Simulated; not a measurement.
# CoPdO$_{2}$: 5 runs along one coordinate

System: CoPdO$_{2}$ (R-3m, 4 atoms in the cell).
Method: Kohn-Sham DFT of a periodic cell, PBE, built-in PAW, spin-polarised.

The 5 runs differ only in the geometry, by an even scaling of the cell at fixed fractional positions. The structure derives from a Materials Project entry.

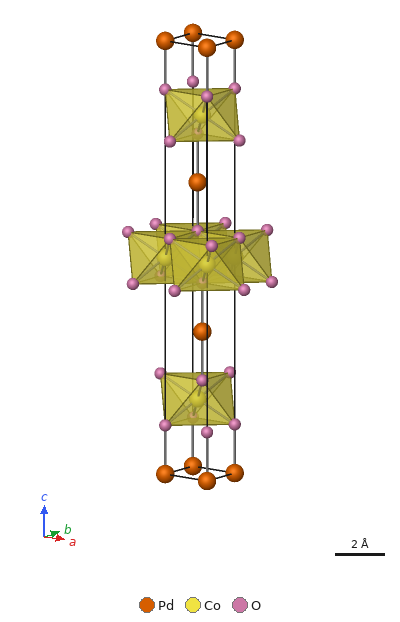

Figure 1. The structure of run 3 (polyhedral view of the cell 3 times as large as that of the calculation, set on its symmetry axes, seen slightly off an axis; polyhedra are completed across the faces of the cell).

**Input of run 3**
```yaml
crystal:
  lattice:
    - [1.4316899074, 0.8265865534, 5.9577715763]
    - [-1.4316899074, 0.8265865534, 5.9577715763]
    - [0.0, -1.6531731068, 5.9577715763]
  atoms:
    - { symbol: Pd, position: [0.0, 0.0, 0.0] }
    - { symbol: Co, position: [0.5, 0.5, 0.5], spin: 2.0 }
    - { symbol: O, position: [0.112476, 0.112476, 0.112476] }
    - { symbol: O, position: [0.887524, 0.887524, 0.887524] }
hamiltonian:
  xc: pbe
  pseudopotentials: { kind: paw }
magnetization:
  spin_polarized: true
kpoints:
  mp_grid: { grid: [11, 11, 11] }
scf:
  occupations: { method: fermi_dirac, width: 0.05 }
output:
  forces: true
  stress: true
  eigenvalues: true
```

Command:
```bash
dft run input.yaml --threads 2 --pin off --max-ram 5120MiB --backend cpu --events-out ev --progress --plain --runs-dir out
```

Lattice vectors (Å) and fractional positions of run 3:
```
   1.431690    0.826587    5.957772
  -1.431690    0.826587    5.957772
   0.000000   -1.653173    5.957772
Pd  0.000000  0.000000  0.000000
Co  0.500000  0.500000  0.500000
O   0.112476  0.112476  0.112476
O   0.887524  0.887524  0.887524
```

Run 2 differs from it as follows:
```diff
-    - [1.4316899074, 0.8265865534, 5.9577715763]
-    - [-1.4316899074, 0.8265865534, 5.9577715763]
-    - [0.0, -1.6531731068, 5.9577715763]
+    - [1.4123403745, 0.8154150954, 5.877251279]
+    - [-1.4123403745, 0.8154150954, 5.877251279]
+    - [0.0, -1.6308301908, 5.877251279]
```

**Results, with one run withheld**

```csv
run,volume per atom (Å³),"free energy per atom, from the lowest run given (meV)",pressure (GPa)
1,9.941,23.87,13.95
2,10.153,?,?
3,10.576,0.00,−1.02
4,10.787,4.01,−4.94
5,11.210,26.05,−11.50
```

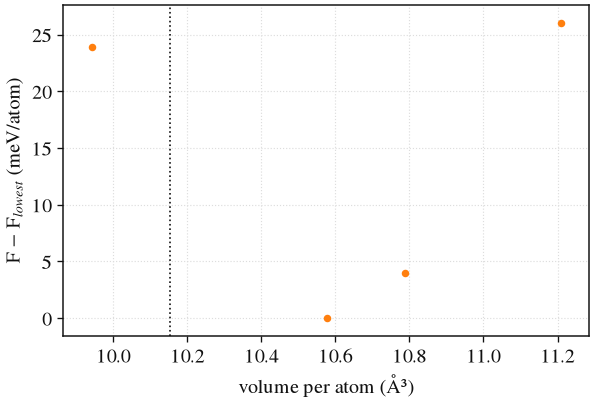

Figure 2. Free energy per atom of the runs given; the dotted line marks run 2.

Estimate the energy of run 2 from the others.

A quadratic polynomial in V^(−2/3) (the Birch–Murnaghan form), fitted to the 4 runs given, misses them by at most 0.09 meV per atom. With x = V^(−2/3) − 0.20708 Å⁻², it reads F = 0.35773 − 776 x + 3.61e+05 x² (meV per atom). At run 2 it gives 9.40 meV per atom, and the run itself gives 9.24. The slope of the fit gives a pressure −dF/dV of 8.29 GPa there, and the run prints 8.37 GPa. The two needn't agree exactly: the fit is approximate, and the printed stress carries an error of its own. The fit has its minimum at 10.530 Å³ per atom, where V d²F/dV² gives 212 GPa. Cell shape and fractional positions are held, so this is the stiffness under even scaling; the relaxed bulk modulus wasn't computed.

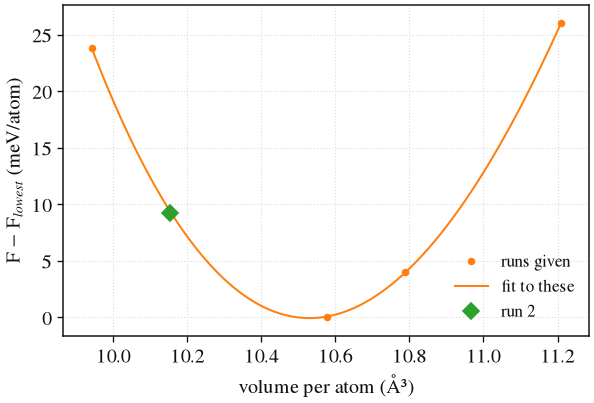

Figure 3. The fit and the withheld run.

**Output, shortened to warnings, some set-up lines, iterations and results (run 2)**
```
WARN: the starting moments were not kept: the SCF closed with an absolute magnetisation of 5.0e-6 μB, where they sum to 2 μB in size (1 site). That is at most 0.1 of that sum. Measured as dr2_m measures the in/out step, that magnetisation stands 1.1e-11 eV from none, at or under the dr2_threshold of 1.0e-7 eV: it is no larger than a step whose dr2_m would equal this threshold. The system may hold …
Basis set: ecut = 420 eV, 793 PW (Γ), FFT grids on a1−a3, a2−a3, a3, exchange–correlation on 40×40×90 points (8 copies of the dense FFT grid, shifted against one another)
Symmetry: 12 space group operations
k-points: 146 of 1331
Initial density: superposition of atomic densities (chi_scale 0.1, normalization cell, long waves kept (reshape's long-wave potential 0.32 eV rms))
[...]
SCF iter   1: F=—  HF=-13230.614859 eV  |F-HF|=—  |Δ(HF+E_count)|=         —  Δρ=1.92e-1 (↑8.51e-2 ↓1.92e-1)  dr2=1.49e1  dr2_m=5.03e0  M=0.230 μB ∫|m|=0.441 μB  β_m=0.30  …
SCF iter   2: F=—  HF=-13232.089237 eV  |F-HF|=—  |Δ(HF+E_count)|=    1.47e0  Δρ=1.18e-1 (↑1.02e-1 ↓1.18e-1)  dr2=2.02e0  dr2_m=3.84e0  M=0.004 μB ∫|m|=0.192 μB  β_m=0.54  …
SCF iter   3: F=—  HF=-13233.729943 eV  |F-HF|=—  |Δ(HF+E_count)|=    1.64e0  Δρ=1.60e-1 (↑1.60e-1 ↓9.20e-2)  dr2=4.28e1  dr2_m=6.87e-1  M=0.841 μB ∫|m|=1.079 μB  β_m=0.28  …
SCF iter   4: F=—  HF=-13232.446557 eV  |F-HF|=—  |Δ(HF+E_count)|=    1.28e0  Δρ=5.83e-2 (↑5.83e-2 ↓3.50e-2)  dr2=9.32e-1  dr2_m=6.04e-1  M=0.010 μB ∫|m|=0.113 μB  β_m=0.32  …
SCF iter   5: F=—  HF=-13232.244352 eV  |F-HF|=—  |Δ(HF+E_count)|=   2.02e-1  Δρ=3.46e-2 (↑3.46e-2 ↓7.41e-3)  dr2=5.27e-1  dr2_m=1.00e-1  M=0.002 μB ∫|m|=0.061 μB  β_m=0.31  …
[... 7 lines ...]
SCF iter  13: F=—  HF=-13232.274063 eV  |F-HF|=—  |Δ(HF+E_count)|=   1.65e-7  Δρ=2.28e-5 (↑2.28e-5 ↓2.06e-5)  dr2=1.03e-6  dr2_m=5.37e-9  M=0.000 μB ∫|m|=0.000 μB  β_m=0.49  …
SCF iter  14: F=—  HF=-13232.274063 eV  |F-HF|=—  |Δ(HF+E_count)|=   6.43e-8  Δρ=5.43e-6 (↑5.43e-6 ↓4.97e-6)  dr2=1.10e-8  dr2_m=9.74e-10  M=0.000 μB ∫|m|=0.000 μB  β_m=0.67  …
SCF iter  15: F=—  HF=-13232.274063 eV  |F-HF|=—  |Δ(HF+E_count)|=   1.14e-8  Δρ=2.09e-6 (↑2.08e-6 ↓2.09e-6)  dr2=5.07e-9  dr2_m=8.87e-11  M=0.000 μB ∫|m|=0.000 μB  β_m=0.61  …
SCF iter  16: F=-13232.274063 eV  HF=-13232.274063 eV  |F-HF|=9.75e-9  |Δ(HF+E_count)|=  3.17e-10  Δρ=2.68e-6 (↑2.68e-6 ↓2.57e-6)  dr2=1.07e-8  dr2_m=1.51e-11  M=0.000 μB …
SCF 1 converged in 16 iterations: F = -13232.274063 eV  dr2 = 1.07e-8
WARN: the starting moments were not kept: the SCF closed with an absolute magnetisation of 5.0e-6 μB, where they sum to 2 μB in size (1 site). That is at most 0.1 of that sum. Measured as dr2_m measures the in/out step, that magnetisation stands 1.1e-11 eV from none, at or under the dr2_threshold …
SCF converged after 16 iterations
Magnetization: 0.0000 μB (23.5000 up, 23.5000 down)
Absolute magnetization: 0.0000 μB (∫|ρ↑−ρ↓|, with the PAW one-centre terms)
Spin contamination: 0.0000 ħ² per cell (⟨S²⟩ above its minimum at these occupations)
Per-site moments (μB) at R_I (Å): [(2.0053787967082297e-7, 0.8180490221352951), (1.1329322527940268e-6, 0.7796732810411465), (-9.618707331129468e-7, 0.779673281041147), (-9.61870733196073e-7, 0.7796732810411465)]
Free energy (F): -13232.274063 eV
Harris-Foulkes:  -13232.274063 eV  (|F-HF|=9.75e-9)
Internal energy: -13232.271910 eV  (E = F + TS)
E sigma→0 (E₀):  -13232.272986 eV
Entropy (-TS):   -0.002153 eV (-0.538 meV/atom)
Fermi energy:    15.012819 eV
--- Per-component energies (eV) ---
  E_band       = -480.291597
  E_kinetic    = 1315.263555
  E_local      = -5975.409205  (includes V_loc(G=0)·N_el)
  E_nonlocal   = 768.547751
  E_hartree    = 2449.005249
  E_xc         = -473.786676
  E_vxc        = -603.384764  (∫ρ·V_xc dr)
[...]
```

The program warns: starting moments were lost or changed.

Timing: 5 timed runs behind this (PBE single point; inputs of 4 atoms) took 34 to 42 s of wall time each (median 37 s), on 2 threads of Intel Xeon at 2.5 GHz (Skylake/Cascade Lake). The hosts were shared with other jobs. The program was a development build.
